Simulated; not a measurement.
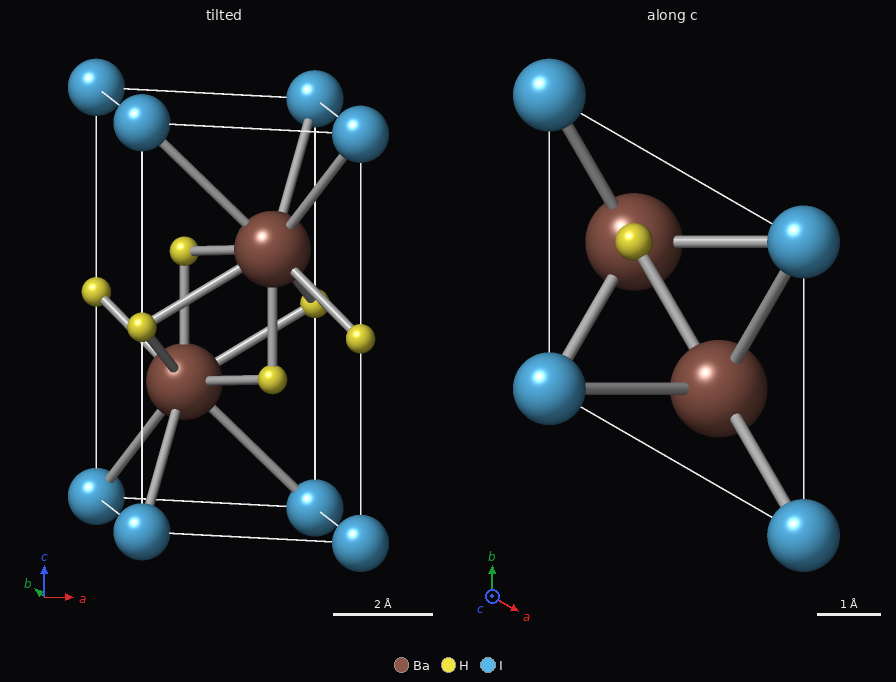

A ball-and-stick rendering, viewed slightly off an axis and along the c axis. The edges of the conventional unit cell are marked.

Ba₂H₃I, space group P-3m1 (No. 164), a = 4.683 Å, b = 4.683 Å, c = 8.410 Å, α = 90.00°, β = 90.00°, γ = 120.00°. The model was built from a structure listed in the Materials Project. The cell was then strained or its atoms displaced on purpose. It was the input of a calculation with the program.

This one geometry was computed with an electronic-structure code (DFT, plane waves, PAW) at three levels of theory: HSE06, r2SCAN and PBE. It was relaxed with r2SCAN and then strained.

**How does the band gap change with the level of theory?**

PBE: a gap of 2.24 eV, indirect; r2SCAN: a gap of 2.72 eV, indirect; HSE06: a gap of 3.09 eV, indirect.

**Collect the results in a table.**

| level | cutoff (eV) | k-mesh of the run's cell | gap (eV) | pressure (GPa) |
| --- | --- | --- | --- | --- |
| HSE06 | 420 | 6×6×2 | 3.09 | -2.6 |
| r2SCAN | 500 | 6×6×4 | 2.72 | -2.6 |
| PBE | 420 | 6×6×4 | 2.24 | -2.3 |

Gaps are taken on the k-mesh or band path of each run.

Wall times with 6 atoms in the input: PBE single point, 2.6 s; r2SCAN single point, 4.8 s; HSE06 single point, 1.7 min. They ran on 4 threads of Arm Neoverse V1. The times give a sense of scale, and aren't a controlled comparison. The hosts were shared with other jobs. The program was a development build.
